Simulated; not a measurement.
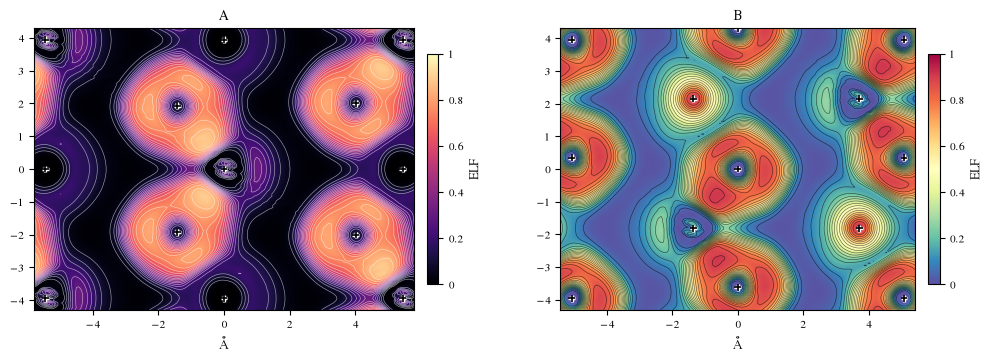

The ELF of 2 systems, each on a plane through atoms (crosses mark nuclei in the plane).

Method: DFT, PBE with spin-orbit coupling, plane waves, PAW.

System 1: Al2CdS4, the (11̄0) plane of the conventional cell. Space group I-4; a cell that goes back to a database of computed crystals (as listed there, or changed since), not necessarily the ambient phase; started from the database structure prototype, which need not be the ambient phase.

System 2: Al2ZnSe4, the (11̄0) plane of the conventional cell. Space group I-4; a cell that goes back to a database of computed crystals (as listed there, or changed since), not necessarily the ambient phase; started from the database structure prototype, which need not be the ambient phase.

```
Al Zn Se
1.0
     5.57262    0.00000    0.00000
     0.00000    5.57262    0.00000
     0.00000    0.00000   10.90133
Al Zn Se
4 2 8
Direct
  0.50000 0.00000 0.25000
  0.00000 0.50000 0.75000
  0.00000 0.00000 0.50000
  0.50000 0.50000 0.00000
  0.00000 0.00000 0.00000
  0.50000 0.50000 0.50000
  0.75122 0.26143 0.13129
  0.25122 0.76143 0.63129
  0.26143 0.24878 0.86871
  0.76143 0.74878 0.36871
  0.23857 0.25122 0.36871
  0.73857 0.75122 0.86871
  0.24878 0.73857 0.13129
  0.74878 0.23857 0.63129
```

Which map belongs to which system?

Panel A is system 2, Al2ZnSe4: the plane holds Al, Zn and Se. Al–Se (2.40 Å): the ELF peaks at about 0.90 between the atoms, as expected for a polar covalent bond. Panel B is system 1, Al2CdS4: the plane holds Al, Cd and S. Al–S (2.26 Å): the ELF peaks at about 0.90 in the valence shell of S, 1.0 Å from its nucleus, and is about 0.90 at the midpoint.

Cost: of two timed runs behind this (inputs of 7 atoms), the shorter needed 45 s of wall time and the longer 63 s, on one NVIDIA H100 GPU, with 2 threads of AMD EPYC 7R13 (Zen 3). The hosts were shared with other jobs. The program was a development build.
